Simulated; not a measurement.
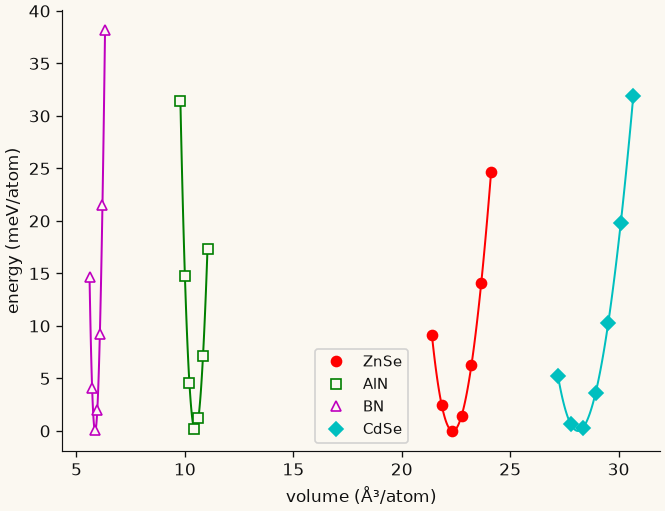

The plot gives the computed energy against volume, with one curve for each compound, for AlN, BN, CdSe and ZnSe (all in space group F-43m (No. 216)).

Method: all-electron LAPW DFT, no spin polarisation; energies at scaled volumes of the given cell, shape and fractions fixed, counted from the fit's minimum, third-order Birch-Murnaghan fit. Level: PBEsol.

```json
{"setting": "occupations", "value": "Fermi–Dirac"}
{"setting": "smearing width", "value": "0.05 eV"}
{"setting": "potentials", "value": "all electron LAPW, scalar relativistic"}
```

Settings that differ: ZnSe: k mesh 8×8×8; AlN: k mesh 10×10×10; BN: k mesh 13×13×13; CdSe: k mesh 8×8×8.

### Order the curves by fitted equilibrium volume, smallest first.

BN 5.860, AlN 10.479, ZnSe 22.353, CdSe 28.126 Å³/atom.

### Order the curves by fitted bulk modulus, smallest first.

CdSe 52.1, ZnSe 65.1, AlN 200.3, BN 385.8 GPa.

Time and hardware: 4 timed runs behind this (PBEsol equation of state; inputs of 2 atoms) took 69 s to 3.6 min of wall time each, on one thread of various Arm Neoverse processors. The hosts were shared, and the program was a development build.
